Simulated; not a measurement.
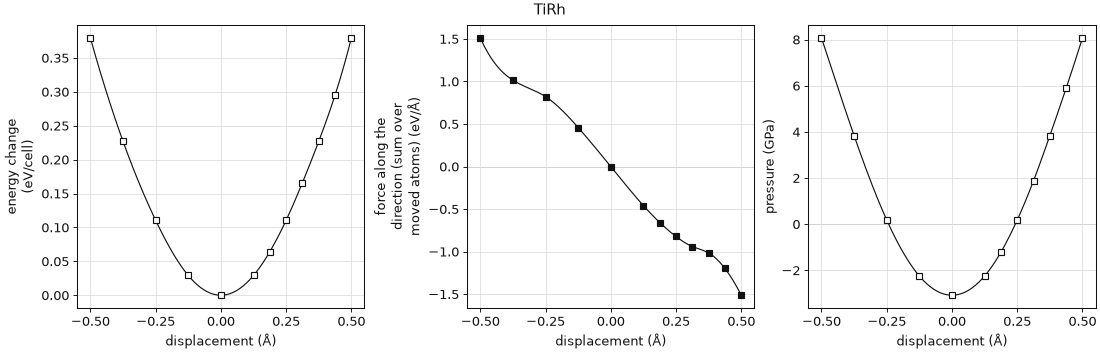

Method: all atoms of one element of a crystal moved along a line, all else fixed, by plane-wave density functional theory with PAW datasets, free energies less that of the undisturbed cell, pressure positive in compression; scalar-relativistic. Level: r2SCAN, no spin polarisation.

wave cutoff 500 eV; k mesh 16×16×14; occupations Gaussian; smearing width 0.15 eV; k shift (0, 0, 0) (mesh steps); start as given; moved element Ti; direction (0, 1, 0) (Cartesian unit vector).

The given structure:
```
CELL_PARAMETERS angstrom
2.98800 0.00000 0.00000
0.00000 2.98800 0.00000
0.00000 0.00000 3.35000
ATOMIC_POSITIONS crystal
Ti 0.50000 0.50000 0.50000
Rh 0.00000 0.00000 0.00000
```

Caption: Energy change, force along the direction (sum over moved atoms) and pressure against displacement for TiRh, space group P4/mmm (No. 123).

The points at displacement −0.375, −0.125, 0.25 and 0.5 follow from computed ones by symmetry.

The energy rises on both sides of the starting structure, which is therefore a minimum along this path. The energy change is 0.3795 eV/cell at displacement −0.5000 Å and 0.3795 eV/cell at 0.5000 Å; the lowest computed point is at displacement 0.0000 Å (0.0000 eV/cell). The force along the direction (sum over moved atoms) falls from 1.51 eV/Å at displacement −0.5000 Å to −1.51 eV/Å at 0.5000 Å, and changes sign near 0.00 Å. The pressure goes from 8.1 GPa at displacement −0.5000 Å to 8.1 GPa at 0.5000 Å, not monotonically, with a low of −3.1 GPa at 0.0000 Å, and changes sign near −0.24 Å and 0.24 Å.

Limits of the calculation: reference crystal is not relaxed.

Time and hardware: 8 of the runs behind this (r2SCAN single point; inputs of 2 atoms) took 29 to 84 s of wall time each (median 65 s), on one thread of Arm Neoverse V1 or Arm Neoverse V2. Launch command: `dft run input.yaml --threads 1 --pin off --max-ram 2560MiB --backend cpu --events-out ev --progress --plain --runs-dir out`. The hosts were shared, so the times are rough. The program was a development build.
